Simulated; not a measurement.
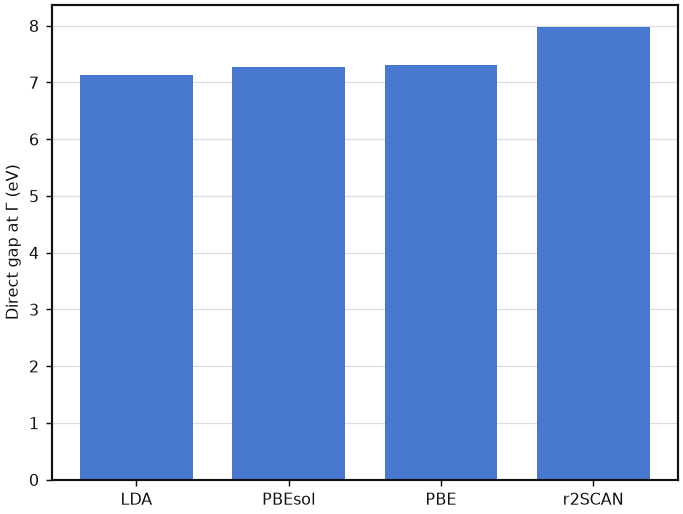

Direct gap at Γ, by several methods on one cell of N, space group Pa-3 (No. 205), 8 atoms in the cell; cubic a = 5.561 Å. All runs are without spin-orbit coupling and carry no moments.

| method | program | Γ (eV) |
| --- | --- | --- |
| LDA | unnamed code | 7.13 |
| PBEsol | unnamed code | 7.27 |
| PBE | unnamed code | 7.31 |
| r2SCAN | unnamed code | 7.97 |

**One method is left out: HSE06. Predict its row. It was run as: HSE06, built-in PAW, 4×4×4 k mesh, 420 eV cutoff, Fermi-Dirac smearing of 0.05 eV.**

Exact exchange opens the gap over the semilocal values shown, the highest of which is 7.97 eV (r2SCAN) at Γ. HSE06 gives 9.61 eV at Γ, which is +2.30 eV from PBE at Γ.

**How do the methods rank at Γ?**

From low to high: LDA 7.13, PBEsol 7.27, PBE 7.31, r2SCAN 7.97, HSE06 9.61 eV.

Settings. LDA: built-in PAW, 5×5×5 k mesh, 420 eV cutoff, Fermi-Dirac smearing of 0.05 eV. PBEsol: built-in PAW, 5×5×5 k mesh, 420 eV cutoff, Fermi-Dirac smearing of 0.05 eV. PBE: built-in PAW, 5×5×5 k mesh, 420 eV cutoff, Fermi-Dirac smearing of 0.05 eV. r2SCAN: built-in PAW, 5×5×5 k mesh, 500 eV cutoff, Fermi-Dirac smearing of 0.05 eV.

LDA, PBEsol, r2SCAN and HSE06: the PAW data sets were made with another functional. LDA, GGA and most meta-GGA functionals understate gaps.

Timing: 5 timed runs behind this (inputs of 8 atoms) took 0.59 to 41 s of wall time each (median 5.5 s), on 2 to 4 threads of various AMD EPYC, Arm Neoverse and Intel Xeon processors, plus one NVIDIA H100 GPU for one of the runs. Of these: PBE single point, 0.59 s on 4 threads; HSE06 band structure, 41 s on one NVIDIA H100 GPU, with 2 threads. This isn't a like-for-like benchmark. The hosts were shared with other jobs. The program was a development build.
